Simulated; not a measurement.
## Run report: AlGaP2, geometry relaxation

AlGaP2 (P-4m2, 4 atoms in the cell), computed with DFT PBEsol, scalar-relativistic, plane waves, PAW, no spin polarisation.

The structure derives from a Materials Project entry.

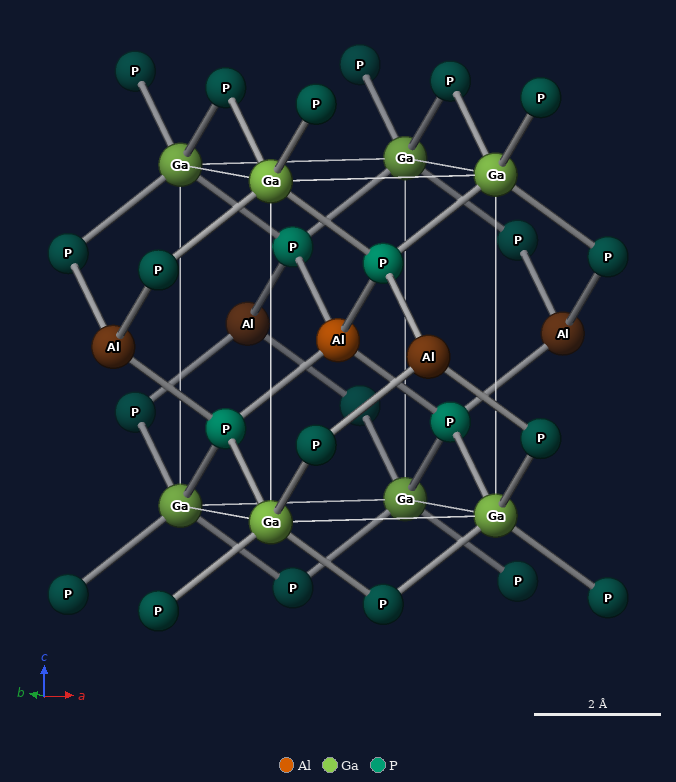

*The starting structure (ball-and-stick view of the cell of the calculation, seen at an oblique angle; neighbours outside the cell are drawn fainter). An atom can appear more than once, as a periodic image.*

### Input
```yaml
crystal:
  lattice:
    - [3.86549234, 0.0, 0.0]
    - [0.0, 3.86549234, 0.0]
    - [0.0, 0.0, 5.45560781]
  atoms:
    - { symbol: Al, position: [0.5, 0.5, 0.5] }
    - { symbol: Ga, position: [0.0, 0.0, 0.0] }
    - { symbol: P, position: [0.0, 0.5, 0.2503912] }
    - { symbol: P, position: [0.5, 0.0, 0.7496088] }
basis:
  ecutwfc: 420
kpoints:
  mp_grid: { grid: [8, 8, 6] }
hamiltonian:
  xc: pbesol
scf:
  occupations: { method: gaussian, width: 0.02 }
output:
  forces: true
  stress: true
  eigenvalues: true
  write_density: true
  write_potential: true
  elf: true
  volumetric_format: npy
relax:
  adjacent_minimum: "off"
  f_tol: 0.005
  max_steps: 80
  cell: { stress_tol: 0.05 }
```

Run as:
```bash
dft run input.yaml --threads 2 --pin off --max-ram 5120MiB --backend cpu --events-out ev --progress --plain --runs-dir out
```

### What the program printed
```
Engine: dft, x86_64-unknown-linux-gnu
Pseudopotentials: kind: paw
Pseudopotential: Al, paw, valence charge 3, recommended cutoff 420 eV (normal), Al.paw
Pseudopotential: Ga, paw, valence charge 13, recommended cutoff 420 eV (normal), Ga.paw
Pseudopotential: P, paw, valence charge 5, recommended cutoff 420 eV (normal), P.paw
Functional definition: PBEsol
  exchange = pbesol_x
  correlation = pbesol_c
Crystal: 4 atoms, lattice volume = 81.518 Å³
Basis set: ecut = 420 eV, 1611 PW (Γ), exchange–correlation on 54×54×80 points (8 copies of the dense FFT grid, shifted against one another)
Bands: 17, of which v1, the nominal top of the filled ones, is band 13 counted from 1 (12 counted from 0)
Symmetry: 8 space group operations
Space group: P-4m2 (ITA 115), of the structure as read, at distance tolerance 4.3e-5 Å
k-points: 60 of 384 (time reversal used)
Non-local potential: Al, projectors of the file, l = 0: 2, l = 1: 2, l = 2: 1
Non-local potential: Ga, projectors of the file, l = 0: 2, l = 1: 2, l = 2: 3, l = 3: 1
Non-local potential: P, projectors of the file, l = 0: 2, l = 1: 2, l = 2: 2
PAW form: soft (Blöchl's): semilocal exchange-correlation on the pseudo side does not see the compensation charge
PAW frozen core: Al, regenerated for the run's functional, and the local potential with it (the file was generated under x = pbe(κ = 0.804, μ = 0.2195149727645171), c = pbe(β = 0.06672455060314922))
PAW frozen core: Ga, regenerated for the run's functional, and the local potential with it (the file was generated under x = pbe(κ = 0.804, μ = 0.2195149727645171), c = pbe(β = 0.06672455060314922))
PAW frozen core: P, regenerated for the run's functional, and the local potential with it (the file was generated under x = pbe(κ = 0.804, μ = 0.2195149727645171), c = pbe(β = 0.06672455060314922))
PAW one-centre angular grid: Al, 110 points (default); XC on 64 Gauss nodes
PAW one-centre angular grid: Ga, 590 points (default); XC on 64 Gauss nodes
PAW one-centre angular grid: P, 110 points (default); XC on 64 Gauss nodes
Initial density: superposition of atomic densities (neutral atoms: chi_scale 0, normalization atom), corrected by the library's trained network
Initial wavefunctions: pseudopotential atomic-orbital guess
Functional: x = pbesol(κ = 0.804, μ = 0.12345679012345678), c = pbesol(β = 0.046)
SCF iter   1: F=—  HF=-5749.784538 eV  |F-HF|=—  |Δ(HF+E_count)|=         —  Δρ=4.20e-3  dr2=2.35e-2  ethr=1.77e-3  ⟨swp⟩=7.4  Hψ=6534  notcnv=0
preconditioner: auto → none  [insulator: Δε(μ)=1.428 eV  Ē_g=12.168 eV  σ=0.020 eV  W_gap=1.00  n_scr=14 (ndim 8)  ℏωp=21.0 eV  f_vac=0.000  D(μ)=0.00/eV (n_scr^D=0)  ε∞_Penn≈4.0]
SCF iter   2: F=—  HF=-5749.775480 eV  |F-HF|=—  |Δ(HF+E_count)|=   9.06e-3  Δρ=1.33e-3  dr2=1.32e-3  ethr=9.05e-5  ⟨swp⟩=3.4  Hψ=2544  notcnv=0
SCF iter   3: F=—  HF=-5749.775366 eV  |F-HF|=—  |Δ(HF+E_count)|=   1.14e-4  Δρ=4.76e-4  dr2=2.21e-4  ethr=5.08e-6  ⟨swp⟩=2.0  Hψ=2022  notcnv=0
SCF iter   4: F=—  HF=-5749.775364 eV  |F-HF|=—  |Δ(HF+E_count)|=   1.96e-6  Δρ=2.43e-4  dr2=6.43e-5  ethr=8.49e-7  ⟨swp⟩=2.0  Hψ=1800  notcnv=0
SCF iter   5: F=—  HF=-5749.775355 eV  |F-HF|=—  |Δ(HF+E_count)|=   9.32e-6  Δρ=6.28e-5  dr2=5.26e-6  ethr=2.47e-7  ⟨swp⟩=2.0  Hψ=1786  notcnv=0
SCF iter   6: F=—  HF=-5749.775355 eV  |F-HF|=—  |Δ(HF+E_count)|=   2.68e-7  Δρ=2.57e-5  dr2=4.11e-7  ethr=2.02e-8  ⟨swp⟩=2.3  Hψ=1394  notcnv=0
SCF iter   7: F=-5749.775355 eV  HF=-5749.775355 eV  |F-HF|=1.18e-8  |Δ(HF+E_count)|=   1.95e-7  Δρ=4.92e-6  dr2=1.37e-8  ethr=3.85e-10  ⟨swp⟩=11.4  Hψ=7662  notcnv=0
SCF 1 converged in 7 iterations: F = -5749.775355 eV  dr2 = 1.37e-8
  greatest PAW one-centre occupation: 0.994 electrons in one spin orbital (limit 2), on the Ga atom at site 1 (counted from 0), in its partial waves of l = 2
relax step   1: F+E_penalty+E_count = -5749.77535496 eV  Δ(F+E_penalty+E_count) = +0.000e0 eV  max|allowed force component| = 5.255e-2 eV/Å  Δτ_max = 0.0000 Å  P = -0.329 GPa  Ω = 81.518 Å³  (7 SCF iters, dr2 threshold 1.00e-7 eV, accepted)
Crystal: 4 atoms, lattice volume = 81.283 Å³
Initial density: handed on by an earlier stage of this run
Initial wavefunctions: those handed on with the density
iter 1 solved again at ethr=2.21e-7 eV; its pass at ethr=3.10e-3 eV (dr2=5.75e-5 eV) is discarded
SCF iter   1: F=—  HF=-5749.775936 eV  |F-HF|=—  |Δ(HF+E_count)|=         —  Δρ=2.37e-4  dr2=6.10e-5  ethr=2.21e-7  ⟨swp⟩=3.0  Hψ=6797  notcnv=0
preconditioner: auto → none  [insulator: Δε(μ)=1.482 eV  Ē_g=12.199 eV  σ=0.020 eV  W_gap=1.00  n_scr=14 (ndim 8)  ℏωp=21.0 eV  f_vac=0.000  D(μ)=0.00/eV (n_scr^D=0)  ε∞_Penn≈4.0]
SCF iter   2: F=—  HF=-5749.775922 eV  |F-HF|=—  |Δ(HF+E_count)|=   1.40e-5  Δρ=9.58e-5  dr2=9.76e-6  ethr=2.21e-7  ⟨swp⟩=2.0  Hψ=1397  notcnv=0
SCF iter   3: F=—  HF=-5749.775920 eV  |F-HF|=—  |Δ(HF+E_count)|=   1.20e-6  Δρ=5.07e-5  dr2=2.99e-6  ethr=3.75e-8  ⟨swp⟩=2.1  Hψ=1362  notcnv=0
SCF iter   4: F=-5749.775920 eV  HF=-5749.775920 eV  |F-HF|=1.32e-7  |Δ(HF+E_count)|=   4.16e-7  Δρ=1.38e-5  dr2=2.07e-7  ethr=1.15e-9  ⟨swp⟩=10.1  Hψ=8518  notcnv=0
SCF 2 converged in 4 iterations: F = -5749.775920 eV  dr2 = 2.07e-7
  Residual-converged pass: ⟨swp⟩=1.0  Hψ=1261  notcnv=0  max |occ|·‖R‖ = 7.0e-9 eV (tolerance 1.0e-8 eV)  dr2=2.07e-7  dr2_onsite=2.82e-8  max |Δocc| = 0.0e0
relax step   2: F+E_penalty+E_count = -5749.77591978 eV  Δ(F+E_penalty+E_count) = -5.648e-4 eV  max|allowed force component| = 9.130e-3 eV/Å  Δτ_max = 0.0032 Å  P = -0.088 GPa  Ω = 81.283 Å³  energy of the carried Pulay correction = +5.314e-5 eV  (4 SCF iters, dr2 threshold 2.99e-7 eV, accepted)
Crystal: 4 atoms, lattice volume = 81.199 Å³
iter 1 solved again at ethr=2.20e-8 eV; its pass at ethr=3.10e-3 eV (dr2=5.72e-6 eV) is discarded
SCF iter   1: F=—  HF=-5749.775972 eV  |F-HF|=—  |Δ(HF+E_count)|=         —  Δρ=7.84e-5  dr2=5.98e-6  ethr=2.20e-8  ⟨swp⟩=3.0  Hψ=6653  notcnv=0
preconditioner: auto → none  [insulator: Δε(μ)=1.477 eV  Ē_g=12.202 eV  σ=0.020 eV  W_gap=1.00  n_scr=14 (ndim 8)  ℏωp=21.0 eV  f_vac=0.000  D(μ)=0.00/eV (n_scr^D=0)  ε∞_Penn≈4.0]
SCF iter   2: F=—  HF=-5749.775969 eV  |F-HF|=—  |Δ(HF+E_count)|=   2.52e-6  Δρ=3.17e-5  dr2=6.90e-7  ethr=2.20e-8  ⟨swp⟩=2.0  Hψ=1442  notcnv=0
SCF iter   3: F=—  HF=-5749.775969 eV  |F-HF|=—  |Δ(HF+E_count)|=   7.16e-9  Δρ=1.27e-5  dr2=1.26e-7  ethr=2.65e-9  ⟨swp⟩=2.8  Hψ=1882  notcnv=0
SCF iter   4: F=-5749.775969 eV  HF=-5749.775969 eV  |F-HF|=6.88e-9  |Δ(HF+E_count)|=   7.07e-9  Δρ=2.63e-6  dr2=1.03e-8  ethr=8.43e-11  ⟨swp⟩=9.4  Hψ=8307  notcnv=0
SCF 3 converged in 4 iterations: F = -5749.775969 eV  dr2 = 1.03e-8
relax step   3: F+E_penalty+E_count = -5749.77596917 eV  Δ(F+E_penalty+E_count) = -4.939e-5 eV  max|allowed force component| = 1.526e-4 eV/Å  Δτ_max = 0.0007 Å  P = -0.000 GPa  Ω = 81.199 Å³  energy of the carried Pulay correction = +7.206e-5 eV  (4 SCF iters, dr2 threshold 2.19e-8 eV, accepted)
Initial wavefunctions: pseudopotential atomic-orbital guess (no wavefunctions were taken with the density)
iter 1 solved again at ethr=3.98e-7 eV; its pass at ethr=3.10e-3 eV (dr2=1.04e-4 eV) is discarded
SCF iter   1: F=—  HF=-5749.775898 eV  |F-HF|=—  |Δ(HF+E_count)|=         —  Δρ=4.64e-6  dr2=1.23e-8  ethr=3.98e-7  ⟨swp⟩=3.3  Hψ=9283  notcnv=0
eigensolver tolerance schedule: the retry pair's looser diagonalisation over-reported the residual by 8450.32 of it (diagonalisation noise at an unbounded share of the residual, at the tolerance the schedule requests for it); recorded, not acted on — ethr = c·dr2/N_el stays at c = 1.0e-1
preconditioner: auto → none  [insulator: Δε(μ)=1.476 eV  Ē_g=12.203 eV  σ=0.020 eV  W_gap=1.00  n_scr=14 (ndim 8)  ℏωp=21.0 eV  f_vac=0.000  D(μ)=0.00/eV (n_scr^D=0)  ε∞_Penn≈4.0]
SCF iter   2: F=—  HF=-5749.775896 eV  |F-HF|=—  |Δ(HF+E_count)|=   1.79e-6  Δρ=2.78e-6  dr2=3.20e-9  ethr=4.71e-11  ⟨swp⟩=3.3  Hψ=2567  notcnv=0
SCF iter   3: F=—  HF=-5749.775896 eV  |F-HF|=—  |Δ(HF+E_count)|=   1.35e-9  Δρ=1.22e-6  dr2=6.85e-10  ethr=1.23e-11  ⟨swp⟩=2.7  Hψ=1858  notcnv=0
SCF iter   4: F=—  HF=-5749.775896 eV  |F-HF|=—  |Δ(HF+E_count)|=  3.71e-10  Δρ=2.93e-7  dr2=1.45e-10  ethr=2.63e-12  ⟨swp⟩=2.0  Hψ=1825  notcnv=0
SCF iter   5: F=-5749.775896 eV  HF=-5749.775896 eV  |F-HF|=9.09e-12  |Δ(HF+E_count)|=  3.91e-11  Δρ=1.15e-7  dr2=1.49e-11  ethr=1.00e-12  ⟨swp⟩=8.0  Hψ=5870  notcnv=0
SCF 4 converged in 5 iterations: F = -5749.775896 eV  dr2 = 1.49e-11
relax step   4: F+E_penalty+E_count = -5749.77589588 eV  Δ(F+E_penalty+E_count) = +7.329e-5 eV  max|allowed force component| = 1.122e-4 eV/Å  Δτ_max = 0.0000 Å  P = -0.001 GPa  Ω = 81.199 Å³  stress off target by 2.40e-3 GPa  SCF on the basis re-selected at this cell (its energy is not comparable with the rows above)  (5 SCF iters)
```

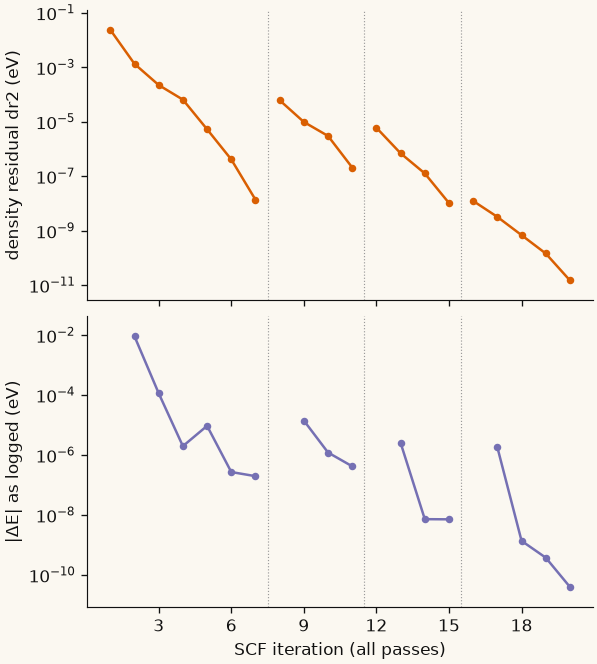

*Convergence of the self-consistent field: density residual dr2 and size of the energy change against the SCF iteration. The dotted lines part the SCF passes of the relaxation: geometry steps, rejected trials and re-solves on a re-selected basis.*

The passes take 7, 4, 4 and 5 iterations.

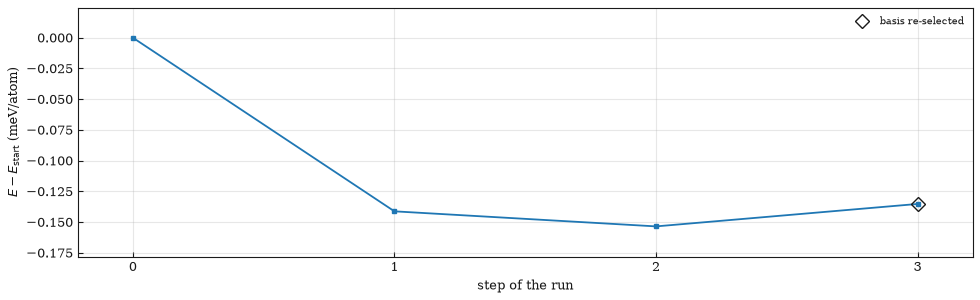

*Progress of the relaxation, step by step (the first geometry is step 0 here and step 1 in the log).*

The energy falls by 0.2 meV per atom in 2 geometry steps. Largest force component: 0.053 eV/Å at the start, 0.00011 eV/Å at the end. Pressure: −0.33 GPa at the start and 0.00 GPa at the end. The atoms keep their places relative to the cell (all moves are under 0.005 Å). Cell: a = b 3.865 → 3.859 Å (−0.2 %), c 5.456 → 5.452 Å (−0.1 %). Volume −0.4 %. Among the contacts that change: Ga2–P3 2.367 → 2.361 Å. The space group stays P-4m2 (No. 115). A last SCF at the same geometry on a re-selected plane-wave basis shifts the energy by +0.0 meV per atom. (Atoms are counted from 1 in the order of the input.)

```
basis re-selected at this cell: Δ(F+E_penalty+E_count) = +7.329e-5 eV, ΔP = -0.001 GPa vs the last step (what re-selecting the basis moved, of the pressure what is left beyond the Pulay correction that the steps carried, after the strain that the cell walked since its last selection, with what the two solves' SCF thresholds leave and, on support functions, any second-order correction that the steps lacked; it is no measure of the basis error at this ecutwfc). This SCF's stress stands 2.40e-3 GPa from its target on what of the cell is left free (relax.cell.stress_tol is 5.00e-2 GPa) and its largest allowed force component is 1.12e-4 eV/Å (relax.f_tol is 5.00e-3 eV/Å): within both
SCF converged after 5 iterations
Free energy (F): -5749.775896 eV
Harris-Foulkes:  -5749.775896 eV  (|F-HF|=9.09e-12)
Internal energy: -5749.775896 eV  (E = F + TS)
E sigma→0 (E₀):  -5749.775896 eV
Fermi energy:    6.721190 eV
--- Per-component energies (eV) ---
  E_band       = -64.232844
  E_kinetic    = 279.739550
  E_local      = -2586.007939  (includes V_loc(G=0)·N_el)
  E_nonlocal   = 505.175802
  E_hartree    = 1188.242812
  E_xc         = -230.144081
  E_vxc        = -208.937681  (∫ρ·V_xc dr)
  E_paw        = -3512.956334  (= ΣΔE_a)
  E_vpaw       = -430.688212  (= ΣTr[D̂ρ^β])
  E_aug_tail   = -0.000108  (compensation charges beyond the density's cutoff)
  E_ewald      = -1394.799907
  E_core_change = 0.974309  (= ΣΔE_core)
  E_smearing   = -0.000000  (= −TS)
  E_closure    = 0.000000  (closes the sum)
  Σ components = -5749.775896   (vs F -5749.775896, Δ=0.00e0)
--- Forces (eV/Å), atoms counted from 1 ---
  atom   1  Al     0.00000000     0.00000000     0.00000000
  atom   2  Ga     0.00000000     0.00000000     0.00000000
  atom   3  P     -0.00000000    -0.00000000     0.00011222
  atom   4  P     -0.00000000    -0.00000000    -0.00011222
  max |Σ_I F_I| component: 2.78e-17 eV/Å
--- Stress (GPa, compression-positive) ---
       -0.000556      -0.000000      -0.000000
       -0.000000      -0.000556       0.000000
       -0.000000       0.000000      -0.002399
  P = ⅓ Tr σ = -0.0012 GPa (-0.012 kbar)
--- Band table (eV; the first three rows and the last of 60) ---
  k-point 0: bands = ["-8.4243", "-8.3354", "-8.3354", "-8.2871", "-8.2553", "-6.0470", "-3.3511", "-0.0717", "3.5660", "3.5660", "5.9352", "5.9830", "5.9830", "7.5242", "7.7459", "8.7393", "10.1428"]
  k-point 1: bands = ["-8.4256", "-8.3356", "-8.3356", "-8.2867", "-8.2553", "-5.9383", "-3.6916", "0.3874", "3.6710", "3.6710", "5.2597", "5.7058", "5.7058", "7.5133", "8.1882", "9.3025", "9.8216"]
  k-point 2: bands = ["-8.4280", "-8.3359", "-8.3359", "-8.2858", "-8.2553", "-5.6255", "-4.3590", "1.3991", "3.9757", "3.9757", "4.0515", "5.1162", "5.1162", "7.8087", "8.8775", "9.1306", "10.1719"]
  k-point 59: bands = ["-8.3969", "-8.3969", "-8.3018", "-8.2868", "-8.2606", "-3.2819", "-3.2819", "-0.3703", "0.8134", "2.4535", "2.6806", "2.8204", "2.8204", "10.3643", "10.3643", "11.0757", "11.6398"]
--- Relaxed structure (3 steps of the walk, 3 accepted, 1 SCFs on fresh bases) ---
  F+E_penalty+E_count = -5749.77589588 eV   max|allowed force component| = 1.122e-4 eV/Å   (the final SCF, on the basis selected at the relaxed cell)
  cell:  # Å, volume = 81.1992 Å³
    - [3.8590823642887138, -4.292408562171726e-35, -2.7471414797899045e-33]
    - [-4.292408562171726e-35, 3.8590823642887138, 0.0]
    - [-3.877210247509315e-33, 0.0, 5.452347951916727]
  atoms:
    - { symbol: Al, position: [0.5, 0.5, 0.5] }
    - { symbol: Ga, position: [-9.186238188131984e-35, 5.172344867370097e-136, 0.0] }
    - { symbol: P, position: [4.063742656105843e-34, 0.5, 0.24967834800507327] }
    - { symbol: P, position: [0.5, 6.681911775230489e-52, 0.7503216519949266] }
```

### Trajectory as extended XYZ (Å, eV, eV/Å), 4 frames, from step=1 to step=4
```
4
Lattice="3.8655 0.0000 0.0000 0.0000 3.8655 0.0000 0.0000 0.0000 5.4556" Properties=species:S:1:pos:R:3:forces:R:3 step=1 energy=-5749.77535 pressure_GPa=-0.33
Al    1.9327    1.9327    2.7278    0.0000   0.0000   0.0000
Ga    0.0000    0.0000    0.0000    0.0000   0.0000   0.0000
P     0.0000    1.9327    1.3660    0.0000   0.0000  -0.0526
P     1.9327    0.0000    4.0896    0.0000   0.0000   0.0526
4
Lattice="3.8608 0.0000 0.0000 0.0000 3.8608 0.0000 0.0000 0.0000 5.4530" Properties=species:S:1:pos:R:3:forces:R:3 step=2 energy=-5749.77592 pressure_GPa=-0.09
Al    1.9304    1.9304    2.7265    0.0000   0.0000   0.0000
Ga    0.0000    0.0000    0.0000    0.0000   0.0000   0.0000
P     0.0000    1.9304    1.3622    0.0000   0.0000  -0.0091
P     1.9304    0.0000    4.0908    0.0000   0.0000   0.0091
4
Lattice="3.8591 0.0000 0.0000 0.0000 3.8591 0.0000 0.0000 0.0000 5.4523" Properties=species:S:1:pos:R:3:forces:R:3 step=3 energy=-5749.77597 pressure_GPa=-0.00
Al    1.9295    1.9295    2.7262    0.0000   0.0000   0.0000
Ga    0.0000    0.0000    0.0000    0.0000   0.0000   0.0000
P     0.0000    1.9295    1.3613    0.0000   0.0000   0.0002
P     1.9295    0.0000    4.0910    0.0000   0.0000  -0.0002
4
Lattice="3.8591 0.0000 0.0000 0.0000 3.8591 0.0000 0.0000 0.0000 5.4523" Properties=species:S:1:pos:R:3:forces:R:3 step=4 energy=-5749.77590 pressure_GPa=-0.00
Al    1.9295    1.9295    2.7262    0.0000   0.0000   0.0000
Ga    0.0000    0.0000    0.0000    0.0000   0.0000   0.0000
P     0.0000    1.9295    1.3613    0.0000   0.0000   0.0001
P     1.9295    0.0000    4.0910    0.0000   0.0000  -0.0001
```

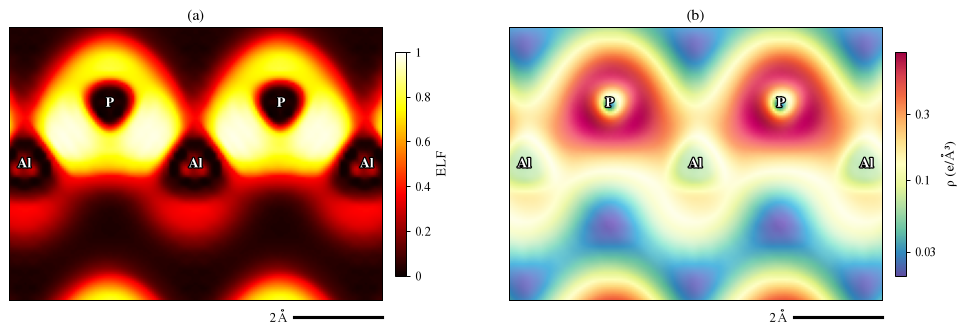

*(a) electron localisation function; (b) valence pseudo-density on the (100) plane of the conventional cell.*

The section cuts through Al and P sites. Away from the nuclei the density in this plane falls to 0.02 e/Å³ at its lowest. Core electrons are frozen (PAW), so the fields are smoothed inside the atomic spheres.

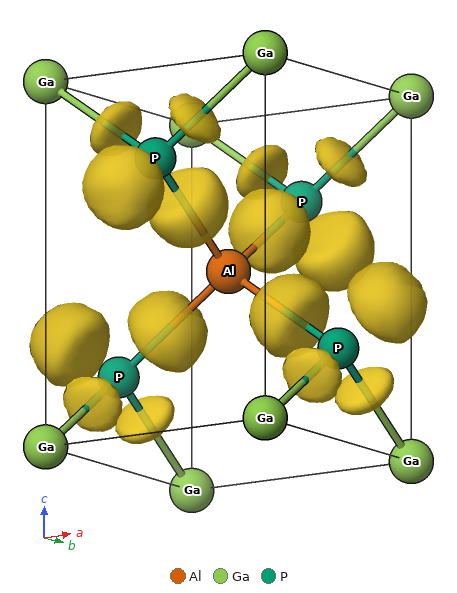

*Isosurface of the ELF at 0.85 (yellow), seen at an oblique angle. Only the valence region is drawn (cores and ρ < 0.01 e/Å³ removed). Sticks mark near contacts. The outline is the cell set on symmetry axes.*

The ELF exceeds this value in four regions between bonded Al–P atoms (shared pairs) and four lobes of the valence shell of P pointing towards Ga, counted in one cell of 4 atoms. Profiles from the grid: Ga–P (2.36 Å): the ELF is about 0.75 at the midpoint. Al–P (2.36 Å): the ELF peaks at about 0.95 between the atoms, which marks localised, shared-pair bonding.

### Summary

- outcome: converged
- space group (tolerance 0.01 Å): P-4m2 (115)
- electrons treated: 26
- free energy: −5749.7759 eV
- Fermi energy: 6.721 eV
- gap on the k-point mesh: 1.48 eV
- pressure: 0.00 GPa
- final volume: 81.20 Å³
- largest force (length of the vector) at the end: under 0.001 eV/Å
- final cell: a = 3.859 Å, b = 3.859 Å, c = 5.452 Å, α = 90.00°, β = 90.00°, γ = 90.00°
- hardware: 2 threads of Intel Xeon @ 2.70GHz, 189 GiB of memory available, shared host
- wall time: 31 s (CPU time 60 s)
- peak memory: 0.47 GiB
